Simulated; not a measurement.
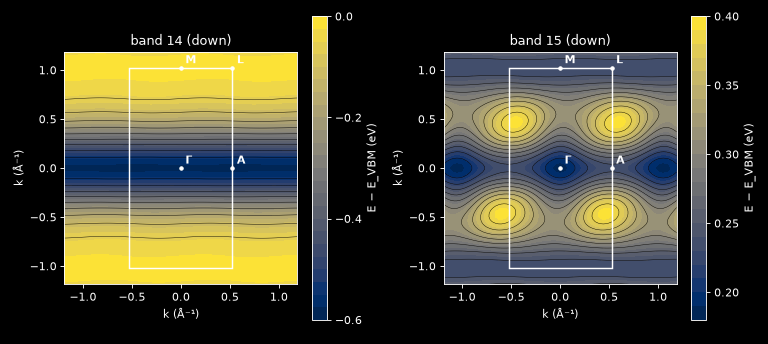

Two bands of CoCl$_{2}$ (P-3m1) over the plane through Γ, A and M: the highest mostly filled and the lowest mostly empty one.

Computed with an electronic-structure code, DFT PBEsol, scalar-relativistic, plane waves, PAW; levels and slopes on a dense k mesh at the converged density. Collinear spin polarisation. k mesh for the levels: 24×24×14. The geometry was not relaxed (residual pressure −3 GPa, largest force 0.3 eV/Å). The cell comes from a database of computed structures, not from a measurement.

### Give both levels and their distance at the named points.

```json
{"point": "Γ", "lower band (eV)": "−0.58", "upper band (eV)": "0.18", "distance (eV)": "0.77"}
{"point": "A", "lower band (eV)": "−0.58", "upper band (eV)": "0.24", "distance (eV)": "0.82"}
{"point": "M", "lower band (eV)": "−0.02", "upper band (eV)": "0.23", "distance (eV)": "0.25"}
{"point": "L", "lower band (eV)": "−0.02", "upper band (eV)": "0.23", "distance (eV)": "0.25"}
```

### Where are the band edges of the whole zone?

The valence band has six equivalent maxima on the M–K line (spin down), nearly flat in two directions, with mass 3.06 mₑ across; the conduction band has two equivalent minima at K (spin down), nearly flat in one direction, with masses 0.95 and 0.95 mₑ across. The gap is indirect, 0.06 eV at this level of theory (semilocal functionals give gaps that are too small, and can reorder valleys that lie close). It is nearly direct: the smallest vertical gap, at K, is only 0.06 eV, so the kind of gap isn't settled at this level.

The run ends with a net moment of 3.0 μB a cell, the order reached from its starting moments, not necessarily the lowest.

The run behind this (3 atoms in its input) took 3.5 min on one thread of Intel Xeon Platinum 8259CL (Skylake/Cascade Lake), with a peak memory of 1.2 GiB. The command was `dft run input.yaml --threads 1 --pin off --max-ram 3072MiB --backend cpu --events-out ev --progress --plain --runs-dir out`. The host was shared, and the program was a development build.
